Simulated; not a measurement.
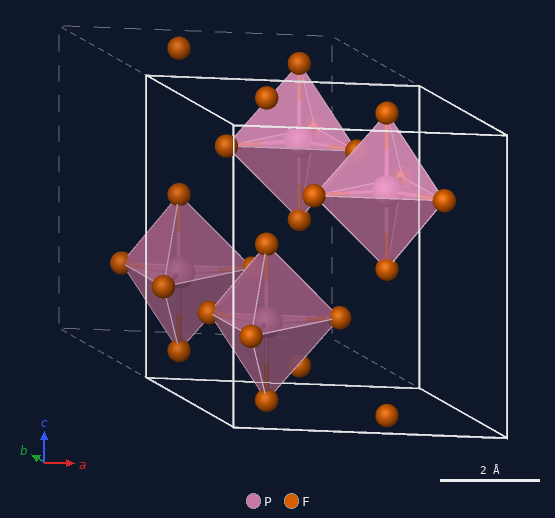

This polyhedral model is shown slightly off an axis. One conventional unit cell is drawn solid; the view covers 1×2×1 cells.

PF5, space group P6_3/mmc (No. 194), a = 5.66 Å, b = 5.66 Å, c = 6.23 Å, α = 90.00°, β = 90.00°, γ = 120.00°.

Method used: DFT PBE+D3(BJ), scalar-relativistic, plane waves, PAW. It ran with a kinetic-energy cutoff of 420 eV, a 6×6×4 sampling of the Brillouin zone, Gaussian smearing of 0.02 eV, no spin polarisation.

**Is it conducting or gapped at this level?**

An insulator at this level, with a gap of 7.24 eV on the k-mesh (the true edges may lie between mesh points, so the gap can be somewhat smaller).

The cell started as a structure based on an entry of the Materials Project. A relaxation with DFT PBE+D3(BJ), scalar-relativistic, plane waves, PAW gave the geometry drawn.

Time and hardware: a run of the PBE+D3(BJ) cell relaxation behind this (12 atoms in its input) took 26 s of wall time on 2 threads of Intel Xeon Platinum 8488C (Sapphire Rapids). The host was shared with other jobs. The program was a development build.
